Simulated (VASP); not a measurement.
**Mg: geometry relaxation (part 2 of 3)**

The same run, continued: Mg (2 atoms in the cell); Kohn-Sham DFT of a periodic cell, SCAN0, VASP PAW PBE potentials, recommended, no spin polarisation (VASP 6.6.1); cutoff 600 eV, 1×1×1 k-mesh, Gaussian smearing of 0.05 eV. The structure derives from an entry of the Crystallography Open Database. Some settings of this run were made unusual or wrong on purpose.

Geometry of the input (Å; fractional positions):
```
3.2093  0.0000  0.0000
-1.6046  2.7793  0.0000
0.0000  0.0000  5.2103
Mg 0.6667  0.3333  0.7500
Mg 0.3333  0.6667  0.2500
```

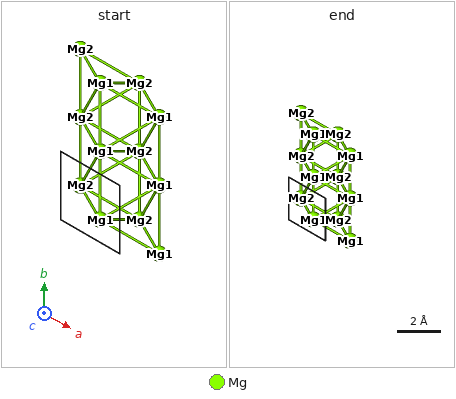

Before (left) and after (right) the relaxation, at one scale (ball-and-stick view of the cell of the calculation, repeated 2 × 3 × 1, along the c axis). No atom moves by more than 0.005 Å relative to the cell. The volume changes by −65.1 %, with a = b 3.209 → 2.001 Å (−37.7 %), c 5.210 → 4.684 Å (−10.1 %). Distances before and after: Mg1–Mg1 3.209 → 2.001 Å, Mg1–Mg2 3.197 → 2.612 Å. The space group stays P6_3/mmc (No. 194). Over 12 geometry steps the energy falls by 5331 meV per atom. All forces vanish by symmetry, so only the cell relaxes. (Atoms are counted from 1 in the order of the input.)

### Parts of OUTCAR
```
AEXX = 0.25
   EDIFF = 1E-6
   EDIFFG = -0.01
   ENCUT = 600
   IBRION = 2
   ISIF = 3
   ISMEAR = 0
   LASPH = True
   LHFCALC = True
   LREAL = False
   METAGGA = SCAN
   NELM = 55
   NSW = 30
   PREC = Accurate
   PRECFOCK = Fast

 ion  position               nearest neighbor table
   1  0.667  0.333  0.750-   2 3.20   2 3.20   2 3.20   2 3.20   2 3.20   2 3.20
   2  0.333  0.667  0.250-   1 3.20   1 3.20   1 3.20   1 3.20   1 3.20   1 3.20

  LATTYP: Found a hexagonal cell.
 ALAT       =     3.2093000000
 C/A-ratio  =     1.6235004518

  Lattice vectors:

 A1 = (   3.2093000000,   0.0000000000,   0.0000000000)
 A2 = (  -1.6046500000,   2.7793353284,   0.0000000000)
 A3 = (   0.0000000000,   0.0000000000,   5.2103000000)

Analysis of symmetry for initial positions (statically):
=====================================================================
 Subroutine PRICEL returns:
 Original cell was already a primitive cell.

 Routine SETGRP: Setting up the symmetry group for a
 hexagonal supercell.

 Subroutine GETGRP returns: Found 24 space group operations
 (whereof 12 operations were pure point group operations)
 out of a pool of 24 trial point group operations.

The static configuration has the point symmetry D_3d.
 The point group associated with its full space group is D_6h.

Analysis of symmetry for dynamics (positions and initial velocities):
=====================================================================
 Subroutine PRICEL returns:
 Original cell was already a primitive cell.

 Routine SETGRP: Setting up the symmetry group for a
 hexagonal supercell.

 Subroutine GETGRP returns: Found 24 space group operations
 (whereof 12 operations were pure point group operations)
 out of a pool of 24 trial point group operations.

The dynamic configuration has the point symmetry D_3d.
 The point group associated with its full space group is D_6h.

 Subroutine INISYM returns: Found 24 space group operations
 (whereof 12 operations are pure point group operations),
 and found     1 'primitive' translations

----------------------------------------------------------------------------------------

                                     Primitive cell

  volume of cell :      46.4744

  direct lattice vectors                    reciprocal lattice vectors
     3.209300000  0.000000000  0.000000000     0.311594429  0.179899127  0.000000000
    -1.604650000  2.779335328  0.000000000     0.000000000  0.359798255  0.000000000
     0.000000000  0.000000000  5.210300000     0.000000000  0.000000000  0.191927528

  length of vectors
     3.209300000  3.209300000  5.210300000     0.359798255  0.359798255  0.191927528

  position of ions in fractional coordinates (direct lattice)
     0.666666667  0.333333333  0.750000000
     0.333333333  0.666666667  0.250000000

  ion indices of the primitive-cell ions
   primitive index   ion index
                 1           1
                 2           2

----------------------------------------------------------------------------------------

 KPOINTS: k-points

Automatic generation of k-mesh.
 Grid dimensions read from file:
 generate k-points for:    1    1    1

 Generating k-lattice:

  Cartesian coordinates                     Fractional coordinates (reciprocal lattice)
     0.311594429  0.179899127  0.000000000     1.000000000 -0.000000000  0.000000000
     0.000000000  0.359798255  0.000000000     0.000000000  1.000000000  0.000000000
     0.000000000  0.000000000  0.191927528     0.000000000  0.000000000  1.000000000

  Length of vectors
     0.359798255  0.359798255  0.191927528

  Shift w.r.t. Gamma in fractional coordinates (k-lattice)
     0.000000000  0.000000000  0.000000000

 Subroutine IBZKPT returns following result:
 ===========================================

 Found      1 irreducible k-points:

 Following reciprocal coordinates:
            Coordinates               Weight
  0.000000  0.000000  0.000000      1.000000
   k-points           NKPTS =      1   k-points in BZ     NKDIM =      1   number of bands    NBANDS=      6
   number of dos      NEDOS =    301   number of ions     NIONS =      2
   total plane-waves  NPLWV =  32928
   dimension x,y,z NGX =    28 NGY =   28 NGZ =   42
   dimension x,y,z NGXF=    56 NGYF=   56 NGZF=   84
   ions per type =               2
   NGX,Y,Z   is equivalent  to a cutoff of  14.50, 14.50, 13.40 a.u.
   NGXF,Y,Z  is equivalent  to a cutoff of  29.01, 29.01, 26.80 a.u.
 SYSTEM =  unknown system
   PREC   = accura    normal or accurate (medium, high low for compatibility)
   ISTART =      0    job   : 0-new  1-cont  2-samecut
   ICHARG =      2    charge: 1-file 2-atom 10-const
   ISPIN  =      1    spin polarized calculation?
   LNONCOLLINEAR =      F non collinear calculations
   LSORBIT =      F    spin-orbit coupling
   LASPH  =      T    aspherical Exc in radial PAW
   ENCUT  =  600.0 eV  44.10 Ry    6.64 a.u.   6.41  6.41 10.41*2*pi/ulx,y,z
   NELM   =     55;   NELMIN=  2; NELMDL= -5     # of ELM steps
   EDIFF  = 0.1E-05   stopping-criterion for ELM
   LREAL  =      F    real-space projection
   EDIFFG = -.1E-01   stopping-criterion for IOM
   NSW    =     30    number of steps for IOM
   IBRION =      2    ionic relax: 0-MD 1-quasi-New 2-CG
   NFREE  =      1    steps in history (QN), initial steepest desc. (CG)
   ISIF   =      3    stress and relaxation
   ISYM   =      3    0-nonsym 1-usesym 2-fastsym
   POTIM  = 0.5000    time-step for ionic-motion
   TEBEG  =    0.0;   TEEND  =   0.0 temperature during run
   PSTRESS=    0.0 pullay stress
   NELECT =       4.0000    total number of electrons
   NUPDOWN=      -1.0000    fix difference up-down
   EMIN   =  10.00;   EMAX   =-10.00  energy-range for DOS
   EFERMI =   0.00;   METHOD = LEGACY
   ISMEAR =     0;   SIGMA  =   0.05  broadening in eV -4-tet -1-fermi 0-gaus
   EFERMI_NEDOS =   21; number of points for ismear=-14 and -15
   IALGO  =     38    algorithm
   IMIX   =      1    mixing-type and parameters
     AMIX     =   0.40;   BMIX     =  1.00
     AMIX_MAG =   1.60;   BMIX_MAG =  1.00
  volume/ion in A,a.u.               =      23.24       156.81
  Fermi-wavevector in a.u.,A,eV,Ry     =   0.722809  1.365911  7.108401  0.522453
  Thomas-Fermi vector in A             =   1.812866
   LORBIT       =      0    0 simple, 1 ext, 2 COOP (PROOUT), +10 PAW based schemes
   METAGGA = SCAN    functional components
   LHFCALC =     T    Hartree Fock is set to
   PRECFOCK=fast      Normal, Fast or Accurate (Low or Medium for compatibility)
   ENCUT4O =  -1.0   cutoff for four orbital integrals eV
   NKREDX  =     1    reduce k-point grid by
   NKREDY  =     1    reduce k-point grid by
   NKREDZ  =     1    reduce k-point grid by
   AEXX    =    0.2500 exact exchange contribution
   HFSCREEN=    0.0000 screening length (either q_TF or 0.3 A-1)
   HFSCREENC=   0.0000 screening length for correlation (either q_TF or 0.3 A-1)
   ENCUTFOCK=  -1.0 apply spherical cutoff to Coloumb kernel
   IVDW    =     0    specifies the selected vdW correction
   LEPSILON=     F    determine dielectric tensor
   LRPA    =     F    only Hartree local field effects (RPA)
 conjugate gradient relaxation of ions
 non-spin polarized calculation
 Gauss-broadening in eV      SIGMA  =   0.05
  energy-cutoff  :      600.00
  volume of cell :       46.47
 maximum number of plane-waves:      1545
 NGX is ok and might be reduce to    28
  NGX = 14; NGY = 14; NGZ = 24

--------------------------------------- Ionic step        1  -------------------------------------------

 number of electron       4.0000000 magnetization

 Free energy of the ion-electron system (eV)
  ---------------------------------------------------
  ext. energy  EPLUGINS =         0.00000000
  ---------------------------------------------------
  free energy    TOTEN  =       -17.10665960 eV

  energy without entropy =      -17.10665960  energy(sigma->0) =      -17.10665960

 E-fermi :  -0.8629     XC(G=0):  -6.8215     alpha+bet : -7.3582

 val. band max:       -1.1137584076   @ k =   0.0000   0.0000   0.0000
 cond. band min:       1.6212459041   @ k =   0.0000   0.0000   0.0000
 fundamental gap:      2.7350043117
 Fermi energy:        -0.8628686028

 k-point     1 :       0.0000    0.0000    0.0000
  band No.  band energies     occupation
      1      -6.5020      2.00000
      2      -1.1138      2.00000
      3       1.6212      0.00000
      4      15.1303      0.00000
      5      15.1303      0.00000
      6      15.3163      0.00000

------------------------ aborting loop because EDIFF is reached ----------------------------------------

  FORCE on cell =-STRESS in cart. coord.  units (eV):
  Direction    XX          YY          ZZ          XY          YZ          ZX
  --------------------------------------------------------------------------------------
  -------------------------------------------------------------------------------------
  Total      -16.0356858    -16.0356858      1.6911860      0.0000000      0.0000000      0.0000000
  in kB     -552.8204836   -552.8204836     58.3026052      0.0000000      0.0000000      0.0000000
  external PRESSURE =    -349.1127873 kB  Pullay stress =       0.0000000 kB

 VOLUME and BASIS-vectors are now :
 -----------------------------------------------------------------------------
  energy-cutoff  :      600.00
  volume of cell :       46.47
      direct lattice vectors                 reciprocal lattice vectors
     3.209300000  0.000000000  0.000000000     0.311594429  0.179899127  0.000000000
    -1.604650000  2.779335328  0.000000000     0.000000000  0.359798255  0.000000000
     0.000000000  0.000000000  5.210300000     0.000000000  0.000000000  0.191927528

 POSITION                                       TOTAL-FORCE (eV/Angst)
 -----------------------------------------------------------------------------------
      1.60465      0.92645      3.90773         0.000000     -0.000000     -0.000000
     -0.00000      1.85289      1.30258        -0.000000      0.000000      0.000000
 -----------------------------------------------------------------------------------
    total drift:                               -0.000000      0.000000     -0.000001

  FREE ENERGIE OF THE ION-ELECTRON SYSTEM (eV)
  ---------------------------------------------------
  free  energy   TOTEN  =       -17.1066596028 eV

  energy  without entropy=      -17.1066596028  energy(sigma->0) =      -17.10665960

--------------------------------------- Ionic step        2  -------------------------------------------

 number of electron       4.0000000 magnetization

------------------------ aborting loop because EDIFF is reached ----------------------------------------

  FORCE on cell =-STRESS in cart. coord.  units (eV):
  Direction    XX          YY          ZZ          XY          YZ          ZX
  --------------------------------------------------------------------------------------
  -------------------------------------------------------------------------------------
  Total        5.5882263      5.5882263    -23.6339124      0.0000000      0.0000000      0.0000000
  in kB      492.2712932    492.2712932  -2081.9301138      0.0000000      0.0000000      0.0000000
  external PRESSURE =    -365.7958424 kB  Pullay stress =       0.0000000 kB

 VOLUME and BASIS-vectors are now :
 -----------------------------------------------------------------------------
  energy-cutoff  :      600.00
  volume of cell :       18.19
      direct lattice vectors                 reciprocal lattice vectors
     1.967936272  0.000000000  0.000000000     0.508146536  0.293378539 -0.000000000
    -0.983968136  1.704282805  0.000000000     0.000000000  0.586757079  0.000000000
     0.000000000  0.000000000  5.422847157     0.000000000  0.000000000  0.184404976

 POSITION                                       TOTAL-FORCE (eV/Angst)
 -----------------------------------------------------------------------------------
      0.98397      0.56809      4.06714         0.000000      0.000000      0.000000
     -0.00000      1.13619      1.35571        -0.000000     -0.000000      0.000000
 -----------------------------------------------------------------------------------
    total drift:                               -0.000000     -0.000000      0.000003

  FREE ENERGIE OF THE ION-ELECTRON SYSTEM (eV)
  ---------------------------------------------------
  free  energy   TOTEN  =       -25.8388758706 eV

  energy  without entropy=      -25.8388758706  energy(sigma->0) =      -25.83887587

--------------------------------------- Ionic step        3  -------------------------------------------

 number of electron       4.0000000 magnetization

------------------------ aborting loop because EDIFF is reached ----------------------------------------

  FORCE on cell =-STRESS in cart. coord.  units (eV):
  Direction    XX          YY          ZZ          XY          YZ          ZX
  --------------------------------------------------------------------------------------
  -------------------------------------------------------------------------------------
  Total       -0.9796711     -0.9796711    -18.4061732      0.0000000     -0.0000000      0.0000000
  in kB      -75.1404821    -75.1404821  -1411.7480668      0.0000000     -0.0000000      0.0000000
  external PRESSURE =    -520.6763436 kB  Pullay stress =       0.0000000 kB

 VOLUME and BASIS-vectors are now :
```

Run time: the SCAN0 cell relaxation behind this (2 atoms in its input) took 3.9 min of wall time on one MPI rank of Intel Xeon Platinum 8488C (Sapphire Rapids). Command: `mpirun -np 1 vasp_std > vasp.out`. The host was shared with other jobs, which can slow a run.
